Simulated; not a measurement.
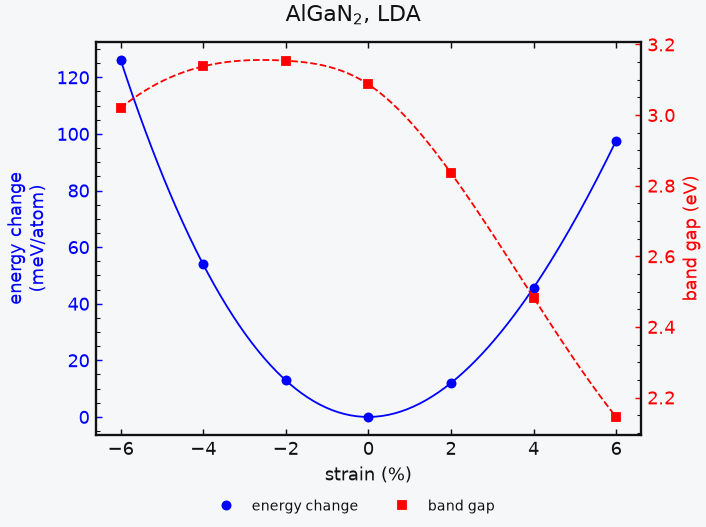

The picture above shows the energy change and band gap against strain for AlGaN₂, space group P3m1 (No. 156).

Cell as given: a = 3.119 Å, b = 3.119 Å, c = 5.052 Å, α = 90.00°, β = 90.00°, γ = 120.00°; 4 atoms.

Method: energy, stress and cell of a relaxed crystal along a series of strains, atoms and what the cell freedom names relaxed within the symmetry; plane waves with PAW datasets, Γ-centred k mesh; energies extrapolated to zero smearing. Level: LDA, no spin polarisation.

wave cutoff 420 eV; k mesh 12×12×6; occupations Gaussian; smearing width 0.02 eV; strain kind biaxial in the ab plane; cell freedom length and tilt of c free.

**Is the given structure stable along this path?**

Yes: the energy rises on both sides of the starting structure, which is therefore a minimum along this path.

**How does the band gap respond?**

It stays open and runs from 3.020 eV at strain −6 % to 2.145 eV at 6 %, with its largest value, 3.154 eV, at −2 %.

Wall time of the runs with 4 atoms in the input: LDA single point, 12 s; LDA cell relaxation (6 runs), 1.8 to 2.3 min each. They ran on one thread of Intel Xeon at 2.5 GHz (Skylake/Cascade Lake). Each time covers all that its run computed. The hosts were shared, and the program was a development build.
